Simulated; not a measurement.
**Single-point calculation, with input and output: WO$_{2}$ (part 1 of 3)**

System: WO$_{2}$ (P4₂/mnm, 6 atoms in the cell).
Method: DFT PBE+U, spin-orbit coupling, plane waves, PAW, Ueff = 1 eV on W atom 1 d; Ueff = 1 eV on W atom 2 d.

The structure derives from an entry of the Crystallography Open Database. It belongs to a series of runs on one base structure; here: from atoms, default search. Figures and captions count atoms from 1; the log counts them from 0 in places.

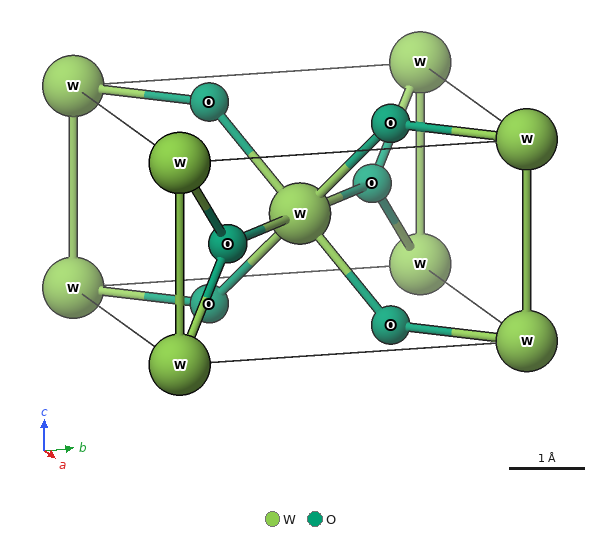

*The structure (ball-and-stick view of the cell of the calculation, seen slightly off an axis). An atom can appear more than once, as a periodic image.*

Near neighbours in the periodic cell (some may lie outside the picture): W has 6 O at 1.95 to 2.06 Å and 2 W at 2.77 Å; O has 3 W at 1.95 to 2.06 Å.

Input file:
```yaml
crystal:
  lattice:
    - [4.8600002, 0.0, 0.0]
    - [0.0, 4.8600002, 0.0]
    - [0.0, 0.0, 2.77000011]
  atoms:
    - { symbol: W, position: [0.0, 0.0, 0.0], spin: 2.0, spin_axis: [1.0, 0.0, 0.0] }
    - { symbol: W, position: [0.5, 0.5, 0.5], spin: 2.0, spin_axis: [-1.0, 0.0, 0.0] }
    - { symbol: O, position: [0.3, 0.3, 0.0] }
    - { symbol: O, position: [0.2, 0.8, 0.5] }
    - { symbol: O, position: [0.7, 0.7, 0.0] }
    - { symbol: O, position: [0.8, 0.2, 0.5] }
basis:
  ecutwfc: 420
  ecutrho_ratio: 4
kpoints:
  mp_grid: { grid: [4, 4, 7] }
hamiltonian:
  xc: pbe
  hubbard:
    sites: [{ site: 0, l: d, u_eff: 1.0 }, { site: 1, l: d, u_eff: 1.0 }]
scf:
  occupations: { method: gaussian, width: 0.05 }
output:
  forces: true
  stress: true
  eigenvalues: true
  populations: true
  hubbard: { sites: [{ site: 0, l: d }, { site: 1, l: d }] }
  write_density: true
  write_potential: true
  elf: true
  volumetric_format: npy
magnetization:
  noncollinear: true
  spin_orbit: true
```

Machine: 8 threads of Arm Neoverse V1, 24 GiB of memory available, shared host.

Launched with:
```bash
dft run input.yaml --threads 8 --pin off --max-ram 12288MiB --backend cpu --events-out ev --progress --plain --runs-dir out
```

The program's output:
```
Warning: output.stress: scf.convergence.dr2_threshold = 1e-7 eV (the SCF's general default) is looser than the 6e-10 eV advised for a printed stress (1e-10 eV for each atom of the cell: 6). What an SCF threshold leaves in a stress goes as its square root, and in the free energy as the threshold itself, and one threshold admits the most on a small cell: of the crystals measured, under no hybrid functional and no lock of the moments, on runs that ended without the residual-converged pass, on stresses that held no estimate of that error, the worst erred by over 100 MPa in a component at 1e-7 eV an atom and by under 5 at 1e-10. Set scf.convergence.dr2_threshold to 6e-10 eV or tighter. The threshold is an SCF's pass mark: one that does not reach it within its budget of iterations ends unconverged, or closes short of it on a stop that the run arms, and scf.convergence.dr2_threshold's page says what that costs each kind of run
W: projections on atomic orbitals take those of the free atom [Kr 4d10 4f14] 5s2 5p6 5d4 6s2, of charge +0.00 (hamiltonian.pseudopotentials.projection_atoms); the dataset's partial waves leave at most 1.4e-6 of an orbital's norm unspanned inside its sphere
O: projections on atomic orbitals take those of the free atom [He] 2s2 2p4, of charge +0.00 (hamiltonian.pseudopotentials.projection_atoms); the dataset's partial waves leave at most 1.5e-11 of an orbital's norm unspanned inside its sphere
Engine: dft, aarch64-unknown-linux-gnu
Pseudopotentials: kind: paw_fr
Pseudopotential: W, paw_fr, valence charge 14, recommended cutoff 420 eV (normal), W.paw#standard-fr
Pseudopotential: O, paw_fr, valence charge 6, recommended cutoff 420 eV (normal), O.paw#standard-fr
Functional definition: PBE
  parameter kappa = 0.804
  parameter beta = 0.06672455060314922
  exchange = pbe_x(kappa = kappa, mu = beta*pi^2/3)
  correlation = pbe_c(beta = beta)
Crystal: 6 atoms, lattice volume = 65.426 Å³
Basis set: ecut = 420 eV, 1293 PW (Γ), exchange–correlation on 72×72×40 points (8 copies of the dense FFT grid, shifted against one another)
Bands: 64, of which v1, the nominal top of the filled ones, is band 52 counted from 1 (51 counted from 0)
Symmetry: 4 space group operations + 4 with time reversal
Magnetic group: BNS 58.398 (UNI 496), of the structure as read, at distance tolerance 4.0e-5 Å
k-points: 36 of 112 (time reversal used)
Projection manifold: j_resolved (fully-relativistic pseudo-atomic orbitals)
Non-local potential: W, projectors of the file, l = 0: 3, l = 1: 4, l = 2: 4, l = 3: 2
Non-local potential: O, projectors of the file, l = 0: 2, l = 1: 4, l = 2: 2
PAW form: soft (Blöchl's): semilocal exchange-correlation on the pseudo side does not see the compensation charge
PAW one-centre angular grid: W, 590 points (default); XC on 64 Gauss nodes
PAW one-centre angular grid: O, 110 points (default); XC on 64 Gauss nodes
Initial density: superposition of atomic densities (chi_scale 0.1, normalization cell, long waves kept (reshape's long-wave potential 0.00 eV rms))
Starting moments: Σ|m| = 4 μB on 2 of 6 sites
Initial wavefunctions: pseudopotential atomic-orbital guess
Functional: x = pbe(κ = 0.804, μ = 0.2195149727645171), c = pbe(β = 0.06672455060314922)
```

Time and hardware: the run behind this (6 atoms in its input) took 44 s on 8 threads of Arm Neoverse V1. The machine was shared with other jobs. The program was a development build.
